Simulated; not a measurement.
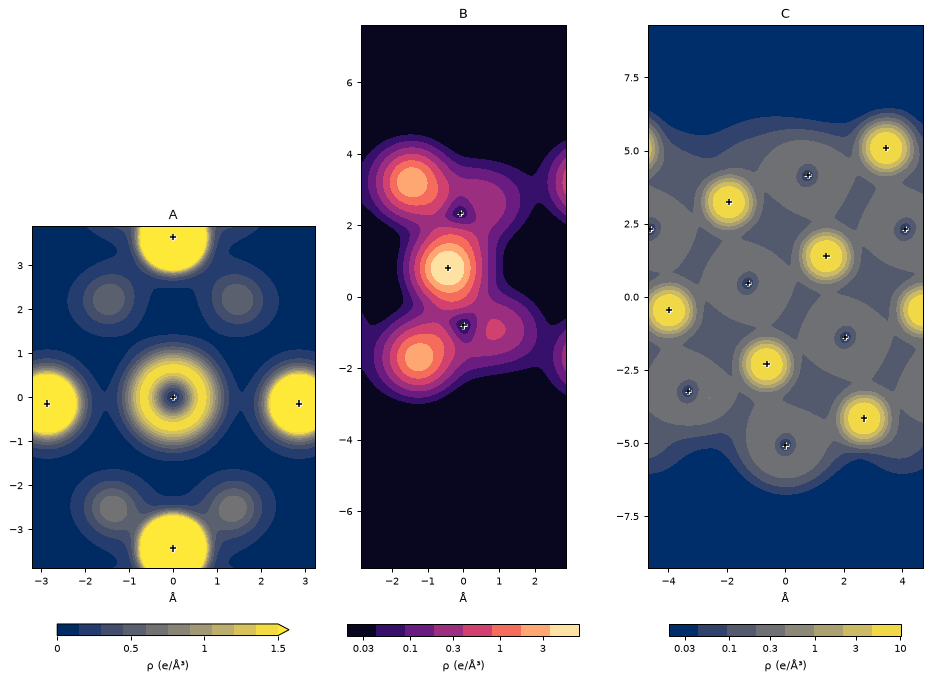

The valence electron density of 3 systems, each on a plane through atoms (crosses mark nuclei in the plane).

Computed with DFT PBE, scalar-relativistic, plane waves, PAW.

System 1: TiSi (slab), the (100) plane of the calculation cell, a cut from vacuum to vacuum. Not relaxed (largest force 1.5 eV/Å); computed without spin polarisation.

System 2: BaTiO3, the (100) plane of the conventional cell. Space group R3m; computed without spin polarisation.

```
Ba Ti O
1.0
     5.72614    0.00000    0.00000
    -2.86307    4.95898    0.00000
     0.00000    0.00000    7.06890
Ba Ti O
3 3 9
Direct
  0.00000 0.00000 0.00495
  0.66667 0.33333 0.33829
  0.33333 0.66667 0.67162
  0.33333 0.66667 0.18585
  0.00000 0.00000 0.51919
  0.66667 0.33333 0.85252
  0.17021 0.34042 0.31819
  0.83687 0.67375 0.65152
  0.50354 0.00708 0.98485
  0.17021 0.82979 0.31819
  0.83687 0.16313 0.65152
  0.50354 0.49646 0.98485
  0.65958 0.82979 0.31819
  0.32625 0.16313 0.65152
  0.99292 0.49646 0.98485
```

System 3: SiO2 (slab), the (010) plane of the calculation cell, a cut from vacuum to vacuum. Relaxed with some atoms or directions held in place (force components of up to 1.9 eV/Å remain).

```xyz
12
Lattice="5.0267 0.0000 0.0000 -2.5134 4.4641 0.0000 0.0000 0.0000 23.7508" Properties=species:S:1:pos:R:3 pbc="T T T"
O    -0.4625    2.8849    8.4999
Si    0.0000    2.8301   10.0580
O     1.2567    1.8074   10.1950
O     0.4625    4.2999   10.5772
O    -1.2567    2.3282   10.9593
Si    2.5134    1.3056   11.0964
O     2.0735    1.2482   12.6967
Si    2.4176    1.2228   14.2512
O     3.5584    0.1008   14.6077
O     2.9511    2.6768   14.8105
O     1.0712    0.8303   15.1105
Si    2.4512    4.1480   15.2984
```

Match each panel to its system.

Answer. Panel A is system 2, BaTiO3: the plane holds Ba, Ti and O. Ba–O (2.87 Å): ρ is about 0.18 e/Å³ halfway. Panel B is system 3, SiO2: the plane holds Si and O. Si–O (1.59 Å): ρ is about 1.3 e/Å³ halfway. Panel C is system 1, TiSi: the plane holds Si and Ti. Ti–Si (2.85 Å): the density is about 0.22 e/Å³ at the midpoint.

Wall-clock times: PBE cell relaxation (5 atoms), 2 min on one thread of Arm Neoverse N1; PBE single point (24 atoms), 3.2 min on 2 threads of Arm Neoverse V1; PBE relaxation (12 atoms), 7.8 min on 2 threads of Arm Neoverse V2. Launch command of the longest: `dft run input.yaml --threads 2 --pin off --max-ram 5120MiB --backend cpu --events-out ev --progress --plain --runs-dir out`. The times give a sense of scale, and aren't a controlled comparison. The hosts were shared, and the program was a development build.
